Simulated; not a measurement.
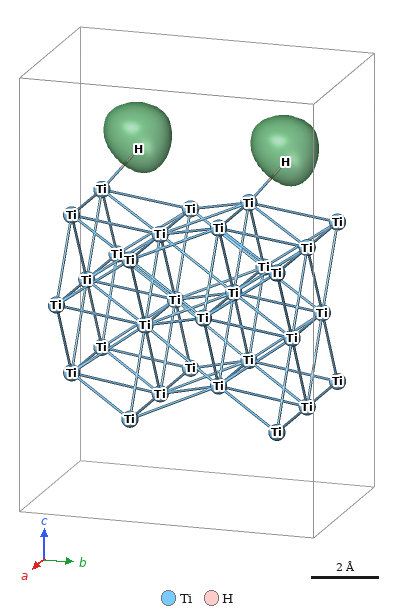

*Ti₁₂H (slab). Isosurface of the ELF at 0.8 (green), seen slightly off an axis. Core shells and regions of very low density are left out. Sticks mark near contacts.*

A point of a scan over the structure, not its minimum; not relaxed (largest force 0.5 eV/Å); computed without spin polarisation; PAW files of the earlier set (soft_1).

Computed with DFT PBE, scalar-relativistic, plane waves, PAW.

In a PAW calculation such maps are meaningful between the atoms, not at the nuclei.

Question: Describe the localisation domains.

Answer: At this value the surface marks out one region around a hydrogen nucleus, counted in one cell of 13 atoms. Counts are for one cell; the picture repeats the cell along the surface.

Values along some short contacts:
Ti–H (1.81 Å): the ELF climbs to about 1 towards the hydrogen. Ti–Ti (2.83 Å): the ELF is about 0.25 at the midpoint: no localised pair shows between them.

Question: Metal or insulator at this level of theory?

Answer: It is gapless in this calculation (a metal or semimetal).

Timing: the PBE relaxation behind this (13 atoms in its input) took 1.8 min on 4 threads of AMD EPYC 7571, with a peak memory of 1.6 GiB. The command was `dft run input.yaml --threads 4 --pin off --max-ram 12288MiB --backend cpu --events-out ev --progress --plain --runs-dir out`. The host was shared, so the time is rough. The program was a development build.
